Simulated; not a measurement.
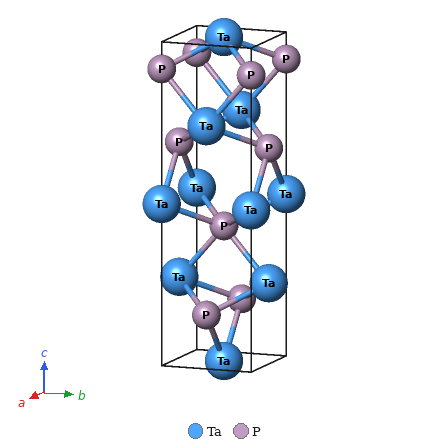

System: TaP, space group I4_1md (No. 109). The picture shows the conventional cell.

Structure:
```
Ta P
1.0
    -1.66250    1.66250    5.70070
     1.66250   -1.66250    5.70070
     1.66250    1.66250   -5.70070
Ta P
2 2
Direct
  0.74958 0.74958 0.00000
  0.49958 0.99958 0.50000
  0.16642 0.16642 0.00000
  0.91642 0.41642 0.50000
```

Computed with an electronic-structure code: all-electron LAPW DFT, no spin polarisation; energies at scaled volumes of the given cell, shape and fractions fixed, counted from the fit's minimum, third-order Birch-Murnaghan fit. Level: PBE.

- k mesh: 11×11×11
- occupations: Fermi–Dirac
- smearing width: 0.05 eV
- potentials: all electron LAPW, scalar relativistic
- program settings: basis error eV/atom 0.001

Describe the result: the energy and pressure against volume. The volume takes the values 14.81, 15.13, 15.44, 15.76, 16.07, 16.39, 16.70 Å³/atom.

A third-order Birch–Murnaghan fit gives V0 = 15.88 Å³/atom, B0 = 205 GPa and B′ = 4.2. The energy is 52.22 meV/atom at volume 14.81 Å³/atom and 24.68 meV/atom at 16.70 Å³/atom; the lowest computed point is at volume 15.76 Å³/atom (0.65 meV/atom), in a single well. The pressure falls from 16.58 GPa at volume 14.81 Å³/atom to −9.24 GPa at 16.70 Å³/atom, and changes sign near 15.89 Å³/atom.

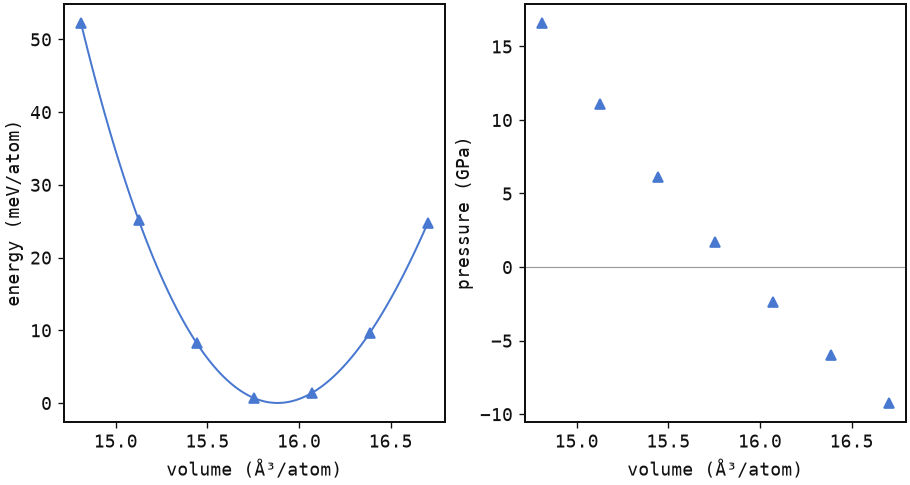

Note: shape and atomic fractions are frozen while scaling, which makes layered, chain and framework solids too stiff.

Timing: a run of the PBE equation of state behind this (4 atoms in its input) took 16 min on 2 threads of Arm Neoverse V1. The host was shared, so the time is rough. The program was a development build.
